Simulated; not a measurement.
Input file:

```
crystal:
  lattice:
    - [3.63737667, 0.0, 0.0]
    - [0.0, 3.63737667, 0.0]
    - [0.0, 0.0, 3.63737667]
  atoms:
    - { symbol: Al, position: [0.0, 0.0, 0.0] }
    - { symbol: Cu, position: [0.5, 0.5, 0.0] }
    - { symbol: Cu, position: [0.5, 0.0, 0.5] }
    - { symbol: Cu, position: [0.0, 0.5, 0.5] }
basis:
  ecutwfc: 420
kpoints:
  mp_grid: { grid: [12, 12, 12] }
hamiltonian:
  xc: pbesol
scf:
  occupations: { method: gaussian, width: 0.1 }
output:
  forces: true
  stress: true
  eigenvalues: true
  populations: true
  write_density: true
  write_potential: true
  elf: true
  volumetric_format: npy
```

Launched as:

```sh
dft run input.yaml --threads 1 --pin off --max-ram 2560MiB --backend cpu --events-out ev --progress --plain --runs-dir out
```

Below, planes, directions and counts refer to the conventional cell (a = 3.64 Å, b = 3.64 Å, c = 3.64 Å, α = 90.00°, β = 90.00°, γ = 90.00°).

Space group Pm-3m; a cell that goes back to a database of computed crystals (as listed there, or changed since), not necessarily the ambient phase; computed without spin polarisation.

Computed with DFT PBEsol, scalar-relativistic, plane waves, PAW.

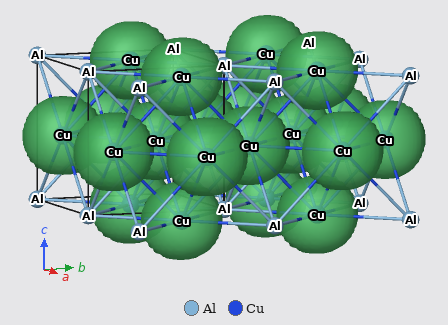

AlCu$_{3}$. Isosurface of the valence pseudo-density at 0.4 e/Å³ (green), seen slightly off an axis. Sticks mark near contacts.

In a PAW calculation such maps are meaningful between the atoms, not at the nuclei.

Which contacts does the surface bridge?

Answer. At this value the density breaks into separate islands; it holds about 85 % of the electrons treated as valence (semicore included). It bridges none of the near contacts. It is pinched off along the sampled Al–Cu (2.57 Å) and Cu–Cu (2.57 Å) contacts. On the grid the lowest density along these lines, outside the cores, is 0.23 e/Å³ (Al–Cu, 2.57 Å) and 0.28 e/Å³ (Cu–Cu, 2.57 Å).

Metal or insulator at this level of theory?

Answer. It is gapless in this calculation (a metal or semimetal).

Cost: the PBEsol single point behind this (4 atoms in its input) took 12 s on one thread of Arm Neoverse V2, with a peak memory of 0.38 GiB. The host was shared, and the program was a development build.
